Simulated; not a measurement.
## Single-point calculation, with input and output: Fe₄N (part 1 of 2)

Fe₄N (Pm-3m, 10 atoms in the cell), computed with DFT PBE, scalar-relativistic, plane waves, PAW, spin-polarised.

The structure derives from a Materials Project entry. It belongs to a series of runs on one base structure; here: antiferromagnetic, doubled cell, propagation vector (0, 1/2, 1/2). Figures and captions count atoms from 1; the log counts them from 0 in places.

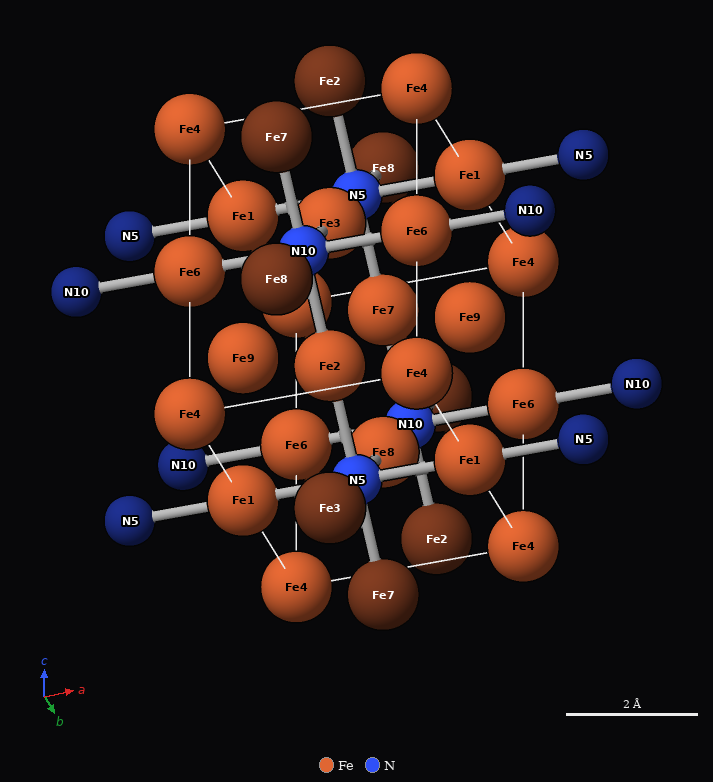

Figure 1. The structure as given in the input (ball-and-stick view of the reduced cell, seen at an oblique angle; neighbours outside the cell are drawn fainter; atoms are numbered from 1 in the order of the input).

### Key numbers

```csv
quantity,value
outcome,converged
space group (tolerance 0.01 Å),Pm-3m (221)
electrons treated,138
free energy,−36611.3618 eV
Fermi energy,19.047 eV
gap on the k-point mesh,none (metallic)
net moment of the cell,0.00 μB
integrated absolute moment,9.75 μB
pressure,7.28 GPa
largest force (length of the vector),under 0.001 eV/Å
hardware,"1 thread of AMD EPYC (Zen 3), 128 GiB of memory available, shared host"
wall time,7.3 min
peak memory,1.4 GiB
```

The cell is under a pressure of 7.3 GPa at this level, so it is not at its volume of zero pressure.

### Input
```yaml
crystal:
  lattice:
    - [3.673673, 0.0, 0.0]
    - [0.0, 3.673673, 3.673673]
    - [0.0, 0.0, 7.347346]
  atoms:
    - { symbol: Fe, position: [0.0, 0.5, 0.0], spin: 4.0 }
    - { symbol: Fe, position: [0.5, 0.5, 0.75], spin: 4.0 }
    - { symbol: Fe, position: [0.5, 0.0, 0.25], spin: 4.0 }
    - { symbol: Fe, position: [0.0, 0.0, 0.0], spin: 4.0 }
    - { symbol: "N", position: [0.5, 0.5, 0.0] }
    - { symbol: Fe, position: [0.0, 0.5, 0.5], spin: -4.0 }
    - { symbol: Fe, position: [0.5, 0.5, 0.25], spin: -4.0 }
    - { symbol: Fe, position: [0.5, 0.0, 0.75], spin: -4.0 }
    - { symbol: Fe, position: [0.0, 0.0, 0.5], spin: -4.0 }
    - { symbol: "N", position: [0.5, 0.5, 0.5] }
basis:
  ecutwfc: 420
kpoints:
  mp_grid: { grid: [10, 10, 5] }
hamiltonian:
  xc: pbe
scf:
  occupations: { method: gaussian, width: 0.1 }
  lower_state_search: "off"
output:
  forces: true
  stress: true
  eigenvalues: true
  populations: true
magnetization:
  spin_polarized: true
```

Command:
```bash
dft run input.yaml --threads 1 --pin off --max-ram 2560MiB --backend cpu --events-out ev --progress --plain --runs-dir out
```

### Log
```
Engine: dft, x86_64-unknown-linux-gnu
Pseudopotentials: kind: paw
Pseudopotential: Fe, paw, valence charge 16, recommended cutoff 420 eV (normal), Fe.paw
Pseudopotential: N, paw, valence charge 5, recommended cutoff 420 eV (normal), N.paw
Functional definition: PBE
  parameter kappa = 0.804
  parameter beta = 0.06672455060314922
  exchange = pbe_x(kappa = kappa, mu = beta*pi^2/3)
  correlation = pbe_c(beta = beta)
Crystal: 10 atoms, lattice volume = 99.159 Å³
Basis set: ecut = 420 eV, 1941 PW (Γ), exchange–correlation on 50×72×100 points (8 copies of the dense FFT grid, shifted against one another)
Bands: 102, of which v1, the nominal top of the filled ones, is band 69 counted from 1 (68 counted from 0)
Symmetry: 4 space group operations
Space group: Pmm2 (ITA 25), of the structure as read, at distance tolerance 4.6e-5 Å
Magnetic group: BNS 25.64 (UNI 162), of the structure as read, at distance tolerance 4.6e-5 Å
k-points: 108 of 500 (time reversal used)
Non-local potential: Fe, projectors of the file, l = 0: 3, l = 1: 2, l = 2: 3, l = 3: 1
Non-local potential: N, projectors of the file, l = 0: 2, l = 1: 2, l = 2: 1
PAW form: soft (Blöchl's): semilocal exchange-correlation on the pseudo side does not see the compensation charge
PAW one-centre angular grid: Fe, 590 points (default); XC on 64 Gauss nodes
PAW one-centre angular grid: N, 110 points (default); XC on 64 Gauss nodes
Initial density: superposition of atomic densities (chi_scale 0.1, normalization cell, long waves kept (reshape's long-wave potential 0.01 eV rms))
Starting moments: Σ|m| = 32 μB on 8 of 10 sites
Starting magnetic order: antiferromagnet; a translation exchanges its spin sublattices: spin-degenerate at every k-point
Initial wavefunctions: pseudopotential atomic-orbital guess
Functional: x = pbe(κ = 0.804, μ = 0.2195149727645171), c = pbe(β = 0.06672455060314922)
SCF iter   1: F=—  HF=-36607.727078 eV  |F-HF|=—  |Δ(HF+E_count)|=         —  Δρ=1.33e-1 (↑1.33e-1 ↓1.33e-1)  dr2=1.34e1  dr2_m=1.32e1  M=0.000 μB ∫|m|=20.958 μB  β_m=0.30  ethr=3.10e-3  ⟨swp⟩=4.8  Hψ=35642  notcnv=0  defer=772
preconditioner: auto → Kerker (q_TF=auto, 2.883 Å⁻¹)  [metal: Δε(μ)=0.005 eV  Ē_g=11.329 eV  σ=0.100 eV  W_gap=0.03  n_scr=38 (ndim 8)  ℏωp=32.1 eV  f_vac=0.000  D(μ)=8.12/eV (n_scr^D=104)]
spin=Collinear: Kerker preconditioning applied to the charge; magnetization (m = ρ↑ − ρ↓) channel mixes plain (no charge-response kernel on spin).
SCF iter   2: F=—  HF=-36608.275793 eV  |F-HF|=—  |Δ(HF+E_count)|=   5.49e-1  Δρ=1.50e-1 (↑1.50e-1 ↓1.50e-1)  dr2=1.86e1  dr2_m=1.59e1  M=0.000 μB ∫|m|=21.171 μB  β_m=0.30  ethr=3.10e-3  ⟨swp⟩=3.1  Hψ=18685  notcnv=0  defer=2385
SCF iter   3: F=—  HF=-36607.457427 eV  |F-HF|=—  |Δ(HF+E_count)|=   8.18e-1  Δρ=1.18e-1 (↑1.18e-1 ↓1.18e-1)  dr2=3.31e-1  dr2_m=1.26e1  M=0.000 μB ∫|m|=21.172 μB  β_m=0.30  ethr=3.10e-3  ⟨swp⟩=3.1  Hψ=14229  notcnv=0  defer=2382
Mixer restart at iter 3: flushing history
spin-set hold released at iteration 3 (the charge has settled, or the pull on large starting moments outlasts its swing): the magnetisation degrees of freedom join the quasi-Newton model from the next iteration; the mixer history was flushed
SCF iter   4: F=—  HF=-36608.740995 eV  |F-HF|=—  |Δ(HF+E_count)|=    1.28e0  Δρ=9.53e-2 (↑9.53e-2 ↓9.53e-2)  dr2=5.41e-1  dr2_m=8.10e0  M=0.000 μB ∫|m|=20.328 μB  β_m=0.65  ethr=2.40e-4  ⟨swp⟩=2.4  Hψ=14660  notcnv=0  defer=2460
SCF iter   5: F=—  HF=-36619.657490 eV  |F-HF|=—  |Δ(HF+E_count)|=    1.09e1  Δρ=2.41e-1 (↑2.41e-1 ↓2.41e-1)  dr2=2.10e2  dr2_m=7.60e0  M=0.000 μB ∫|m|=13.418 μB  β_m=0.24  ethr=2.40e-4  ⟨swp⟩=4.0  Hψ=30240  notcnv=0  defer=2578  recentre
SCF iter   6: F=—  HF=-36610.773319 eV  |F-HF|=—  |Δ(HF+E_count)|=    8.88e0  Δρ=3.89e-2 (↑3.89e-2 ↓3.89e-2)  dr2=7.41e-1  dr2_m=1.23e0  M=0.000 μB ∫|m|=17.738 μB  β_m=0.31  ethr=2.40e-4  ⟨swp⟩=4.6  Hψ=31314  notcnv=0  defer=2332
SCF iter   7: F=—  HF=-36611.080648 eV  |F-HF|=—  |Δ(HF+E_count)|=   3.07e-1  Δρ=2.02e-2 (↑2.02e-2 ↓2.02e-2)  dr2=6.01e-2  dr2_m=3.50e-1  M=0.000 μB ∫|m|=15.446 μB  β_m=0.65  ethr=2.40e-4  ⟨swp⟩=2.4  Hψ=13831  notcnv=0  defer=2336
SCF iter   8: F=—  HF=-36611.113113 eV  |F-HF|=—  |Δ(HF+E_count)|=   3.25e-2  Δρ=1.98e-2 (↑1.98e-2 ↓1.98e-2)  dr2=2.98e-2  dr2_m=3.48e-1  M=0.000 μB ∫|m|=15.402 μB  β_m=0.83  ethr=4.36e-5  ⟨swp⟩=2.9  Hψ=18343  notcnv=0  defer=2389
SCF iter   9: F=—  HF=-36611.405375 eV  |F-HF|=—  |Δ(HF+E_count)|=   2.92e-1  Δρ=4.11e-2 (↑4.11e-2 ↓4.11e-2)  dr2=5.18e0  dr2_m=3.81e-1  M=0.000 μB ∫|m|=15.147 μB  β_m=0.59  ethr=2.16e-5  ⟨swp⟩=2.6  Hψ=17645  notcnv=0  defer=2389  recentre
SCF iter  10: F=—  HF=-36611.145581 eV  |F-HF|=—  |Δ(HF+E_count)|=   2.60e-1  Δρ=1.56e-2 (↑1.56e-2 ↓1.56e-2)  dr2=8.24e-2  dr2_m=2.02e-1  M=0.000 μB ∫|m|=15.652 μB  β_m=0.78  ethr=2.16e-5  ⟨swp⟩=2.3  Hψ=18475  notcnv=0  defer=2372
SCF iter  11: F=—  HF=-36611.171086 eV  |F-HF|=—  |Δ(HF+E_count)|=   2.55e-2  Δρ=1.43e-2 (↑1.43e-2 ↓1.43e-2)  dr2=7.33e-2  dr2_m=1.70e-1  M=0.000 μB ∫|m|=15.401 μB  β_m=0.37  ethr=2.16e-5  ⟨swp⟩=2.3  Hψ=15386  notcnv=0  defer=2374
SCF iter  12: F=—  HF=-36611.206590 eV  |F-HF|=—  |Δ(HF+E_count)|=   3.55e-2  Δρ=1.25e-2 (↑1.25e-2 ↓1.25e-2)  dr2=4.95e-2  dr2_m=1.31e-1  M=0.000 μB ∫|m|=15.103 μB  β_m=0.13  ethr=2.16e-5  ⟨swp⟩=1.9  Hψ=13274  notcnv=0  defer=2374
SCF iter  13: F=—  HF=-36611.237302 eV  |F-HF|=—  |Δ(HF+E_count)|=   3.07e-2  Δρ=1.07e-2 (↑1.07e-2 ↓1.07e-2)  dr2=2.45e-2  dr2_m=9.75e-2  M=0.000 μB ∫|m|=14.906 μB  β_m=0.30  ethr=2.16e-5  ⟨swp⟩=2.0  Hψ=13744  notcnv=0  defer=2374
SCF iter  14: F=—  HF=-36611.289050 eV  |F-HF|=—  |Δ(HF+E_count)|=   5.17e-2  Δρ=8.61e-3 (↑8.61e-3 ↓8.61e-3)  dr2=2.41e-2  dr2_m=6.00e-2  M=0.000 μB ∫|m|=14.178 μB  β_m=0.82  ethr=1.77e-5  ⟨swp⟩=2.0  Hψ=15020  notcnv=0  defer=2374
SCF iter  15: F=—  HF=-36611.342964 eV  |F-HF|=—  |Δ(HF+E_count)|=   5.39e-2  Δρ=8.57e-3 (↑8.57e-3 ↓8.57e-3)  dr2=1.89e-1  dr2_m=2.96e-2  M=0.000 μB ∫|m|=12.678 μB  β_m=0.74  ethr=1.74e-5  ⟨swp⟩=2.3  Hψ=17872  notcnv=0  defer=2380
SCF iter  16: F=—  HF=-36611.340736 eV  |F-HF|=—  |Δ(HF+E_count)|=   2.23e-3  Δρ=2.97e-3 (↑2.97e-3 ↓2.97e-3)  dr2=8.78e-3  dr2_m=6.06e-3  M=0.000 μB ∫|m|=12.404 μB  β_m=0.87  ethr=1.74e-5  ⟨swp⟩=1.7  Hψ=13107  notcnv=0  defer=2369
SCF iter  17: F=—  HF=-36611.355421 eV  |F-HF|=—  |Δ(HF+E_count)|=   1.47e-2  Δρ=8.45e-3 (↑8.45e-3 ↓8.45e-3)  dr2=2.82e-1  dr2_m=2.32e-3  M=0.000 μB ∫|m|=12.119 μB  β_m=0.47  ethr=6.36e-6  ⟨swp⟩=2.0  Hψ=17089  notcnv=0  defer=2369  recentre
SCF iter  18: F=—  HF=-36611.346812 eV  |F-HF|=—  |Δ(HF+E_count)|=   8.61e-3  Δρ=3.78e-3 (↑3.78e-3 ↓3.78e-3)  dr2=2.81e-2  dr2_m=7.15e-3  M=0.000 μB ∫|m|=11.939 μB  β_m=0.74  ethr=6.36e-6  ⟨swp⟩=2.0  Hψ=16047  notcnv=0  defer=2369
SCF iter  19: F=—  HF=-36611.352910 eV  |F-HF|=—  |Δ(HF+E_count)|=   6.10e-3  Δρ=3.74e-3 (↑3.74e-3 ↓3.74e-3)  dr2=3.51e-2  dr2_m=5.60e-3  M=0.000 μB ∫|m|=11.492 μB  β_m=0.22  ethr=6.36e-6  ⟨swp⟩=2.0  Hψ=14656  notcnv=0  defer=2369
SCF iter  20: F=—  HF=-36611.355489 eV  |F-HF|=—  |Δ(HF+E_count)|=   2.58e-3  Δρ=1.52e-3 (↑1.52e-3 ↓1.52e-3)  dr2=2.03e-3  dr2_m=1.55e-3  M=0.000 μB ∫|m|=11.299 μB  β_m=0.64  ethr=6.36e-6  ⟨swp⟩=2.0  Hψ=12779  notcnv=0  defer=2364
SCF iter  21: F=—  HF=-36611.359154 eV  |F-HF|=—  |Δ(HF+E_count)|=   3.67e-3  Δρ=1.10e-3 (↑1.10e-3 ↓1.10e-3)  dr2=2.21e-3  dr2_m=4.68e-4  M=0.000 μB ∫|m|=10.746 μB  β_m=0.75  ethr=1.47e-6  ⟨swp⟩=2.9  Hψ=17869  notcnv=0  defer=2364
SCF iter  22: F=—  HF=-36611.360877 eV  |F-HF|=—  |Δ(HF+E_count)|=   1.72e-3  Δρ=1.53e-3 (↑1.53e-3 ↓1.53e-3)  dr2=5.97e-3  dr2_m=7.87e-4  M=0.000 μB ∫|m|=10.323 μB  β_m=0.63  ethr=1.47e-6  ⟨swp⟩=2.1  Hψ=15864  notcnv=0  defer=2363  recentre
SCF iter  23: F=—  HF=-36611.360856 eV  |F-HF|=—  |Δ(HF+E_count)|=   2.18e-5  Δρ=5.03e-4 (↑5.03e-4 ↓5.03e-4)  dr2=2.94e-4  dr2_m=1.32e-4  M=0.000 μB ∫|m|=10.272 μB  β_m=0.74  ethr=1.47e-6  ⟨swp⟩=1.9  Hψ=12191  notcnv=0  defer=2361
SCF iter  24: F=—  HF=-36611.361515 eV  |F-HF|=—  |Δ(HF+E_count)|=   6.59e-4  Δρ=4.55e-4 (↑4.55e-4 ↓4.55e-4)  dr2=3.13e-4  dr2_m=6.34e-5  M=0.000 μB ∫|m|=9.925 μB  β_m=0.69  ethr=2.13e-7  ⟨swp⟩=3.0  Hψ=19643  notcnv=0  defer=2361
SCF iter  25: F=—  HF=-36611.361680 eV  |F-HF|=—  |Δ(HF+E_count)|=   1.64e-4  Δρ=8.35e-4 (↑8.35e-4 ↓8.35e-4)  dr2=2.34e-3  dr2_m=1.39e-4  M=0.000 μB ∫|m|=9.813 μB  β_m=0.58  ethr=2.13e-7  ⟨swp⟩=2.0  Hψ=15167  notcnv=0  defer=2360  recentre
SCF iter  26: F=—  HF=-36611.361637 eV  |F-HF|=—  |Δ(HF+E_count)|=   4.27e-5  Δρ=1.91e-4 (↑1.91e-4 ↓1.91e-4)  dr2=5.78e-5  dr2_m=1.51e-5  M=0.000 μB ∫|m|=9.713 μB  β_m=0.79  ethr=2.13e-7  ⟨swp⟩=2.0  Hψ=13000  notcnv=0  defer=2360
SCF iter  27: F=—  HF=-36611.361777 eV  |F-HF|=—  |Δ(HF+E_count)|=   1.40e-4  Δρ=1.24e-4 (↑1.24e-4 ↓1.24e-4)  dr2=3.42e-5  dr2_m=4.29e-6  M=0.000 μB ∫|m|=9.675 μB  β_m=0.88  ethr=4.19e-8  ⟨swp⟩=2.0  Hψ=15621  notcnv=0  defer=2367
SCF iter  28: F=—  HF=-36611.361782 eV  |F-HF|=—  |Δ(HF+E_count)|=   5.14e-6  Δρ=1.80e-4 (↑1.80e-4 ↓1.80e-4)  dr2=7.84e-5  dr2_m=1.09e-5  M=0.000 μB ∫|m|=9.676 μB  β_m=0.76  ethr=2.48e-8  ⟨swp⟩=2.0  Hψ=13574  notcnv=0  defer=2367  recentre
SCF iter  29: F=—  HF=-36611.361783 eV  |F-HF|=—  |Δ(HF+E_count)|=   1.06e-6  Δρ=7.91e-5 (↑7.91e-5 ↓7.91e-5)  dr2=2.27e-5  dr2_m=1.56e-6  M=0.000 μB ∫|m|=9.662 μB  β_m=0.79  ethr=2.48e-8  ⟨swp⟩=2.0  Hψ=12744  notcnv=0  defer=2367
SCF iter  30: F=—  HF=-36611.361784 eV  |F-HF|=—  |Δ(HF+E_count)|=   8.49e-7  Δρ=4.77e-5 (↑4.77e-5 ↓4.77e-5)  dr2=6.62e-6  dr2_m=1.87e-7  M=0.000 μB ∫|m|=9.661 μB  β_m=0.60  ethr=1.65e-8  ⟨swp⟩=2.0  Hψ=12446  notcnv=0  defer=2367
SCF iter  31: F=—  HF=-36611.361783 eV  |F-HF|=—  |Δ(HF+E_count)|=   3.17e-7  Δρ=3.47e-5 (↑3.47e-5 ↓3.47e-5)  dr2=4.07e-6  dr2_m=3.14e-7  M=0.000 μB ∫|m|=9.659 μB  β_m=0.56  ethr=4.80e-9  ⟨swp⟩=2.0  Hψ=12261  notcnv=0  defer=2367
SCF iter  32: F=—  HF=-36611.361783 eV  |F-HF|=—  |Δ(HF+E_count)|=   7.65e-8  Δρ=2.07e-5 (↑2.07e-5 ↓2.07e-5)  dr2=1.39e-6  dr2_m=1.18e-7  M=0.000 μB ∫|m|=9.659 μB  β_m=0.61  ethr=2.95e-9  ⟨swp⟩=1.1  Hψ=8702  notcnv=0  defer=2367
SCF iter  33: F=-36611.361783 eV  HF=-36611.361783 eV  |F-HF|=7.21e-8  |Δ(HF+E_count)|=   4.90e-8  Δρ=5.06e-6 (↑5.06e-6 ↓5.06e-6)  dr2=7.72e-8  dr2_m=9.25e-9  M=0.000 μB ∫|m|=9.660 μB  ethr=7.25e-11  ⟨swp⟩=9.6  Hψ=58329  notcnv=0
SCF 1 converged in 33 iterations: F = -36611.361783 eV  dr2 = 7.72e-8
  greatest PAW one-centre occupation: 1.002 electrons in one spin orbital (limit 2), on the Fe atom at site 8 (counted from 0), in its partial waves of l = 1
```
